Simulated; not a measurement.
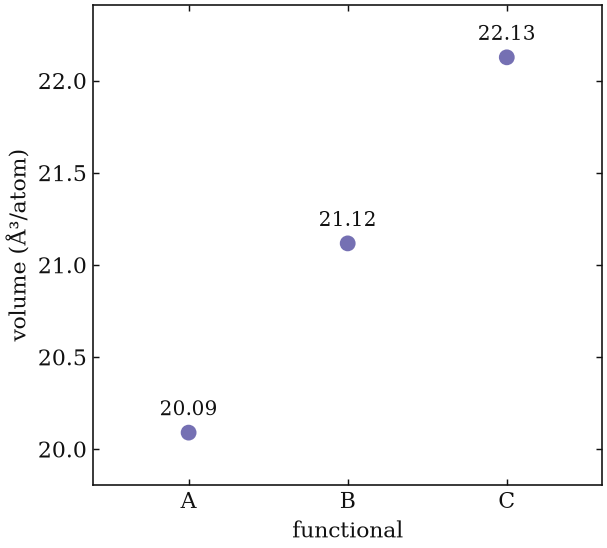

The plot gives the computed volume by functional for KAu₅, space group P6/mmm (No. 191). The labels are replaced by letters. In alphabetical order the cases are: LDA; PBE; PBE+D3(BJ).

Cell as given: a = 5.663 Å, b = 5.663 Å, c = 4.483 Å, α = 90.00°, β = 90.00°, γ = 120.00°; 6 atoms.

Computed with an electronic-structure code: volume and cell lengths of one structure relaxed by several density functionals; plane waves with PAW datasets, Γ-centred k mesh. All runs: no spin polarisation.

```
       setting     value
   occupations  Gaussian
smearing width    0.1 eV
```

The space group named is that of the starting cell.

### Which letter stands for which functional?

A: LDA (20.1 Å³/atom); B: PBE+D3(BJ) (21.1 Å³/atom); C: PBE (22.1 Å³/atom).

Cost: 3 of the runs behind this (inputs of 6 atoms) needed 2.6 to 2.7 min of wall time each, on one thread of Arm Neoverse V2. The hosts were shared, and the program was a development build.
